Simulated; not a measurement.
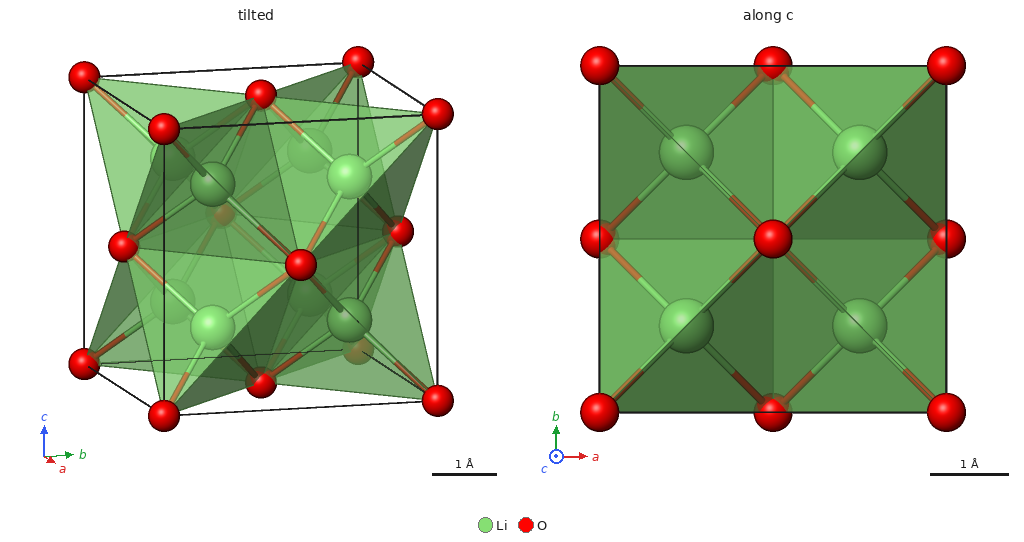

Shown here is a polyhedral view of the crystal, taken slightly off an axis and along the c axis. Atoms at the boundary of the drawn cell (a repeat of the simulation cell) (the box) are drawn once for each face, edge or corner they touch.

Li$_{2}$O, a = 4.464 Å, b = 4.464 Å, c = 4.573 Å, α = 90.00°, β = 90.00°, γ = 90.00°. Strictly the space group is I4/mmm (No. 139, within 0.01 Å). It is a distorted form of a face-centred cubic structure, space group Fm-3m (No. 225) within 0.25 Å: antifluorite. The starting point was a structure as deposited in the Crystallography Open Database. The cell was then strained or its atoms displaced on purpose. It was the input of a calculation with the program.

This one geometry was computed with an electronic-structure code (DFT, plane waves, PAW) at three levels of theory: HSE06, r2SCAN and PBE. It was relaxed with r2SCAN and then strained.

Which level gives the highest pressure at this volume, and what does that say about its equilibrium volume?

Highest: PBE (7.7 GPa), which points to the largest equilibrium volume. Lowest, with the smallest volume: HSE06 (4.2 GPa) and r2SCAN (4.6 GPa). Levels within 0.5 GPa of each other can't be told apart.

How does the band gap change with the level of theory?

PBE: a gap of 5.09 eV, indirect; r2SCAN: a gap of 5.81 eV, indirect; HSE06: a gap of 6.71 eV, indirect.

Collect the results in a table.

| level | cutoff (eV) | k-mesh of the run's cell | gap (eV) | pressure (GPa) |
| --- | --- | --- | --- | --- |
| HSE06 | 420 | 6×6×6 | 6.71 | 4.2 |
| r2SCAN | 500 | 10×10×10 | 5.81 | 4.6 |
| PBE | 420 | 10×10×10 | 5.09 | 7.7 |

Gaps are taken on the k-mesh or band path of each run.

Wall-clock times with 3 atoms in the input: PBE single point, 0.66 s; r2SCAN single point, 1.3 s; HSE06 single point, 10 s. They ran on 4 threads of Arm Neoverse V1. Launch command: `dft run input.yaml --threads 4 --pin off --max-ram 4608MiB --backend cpu --events-out ev --progress --plain --runs-dir out`. The times give a sense of scale, and aren't a controlled comparison. The hosts were shared, and the program was a development build.
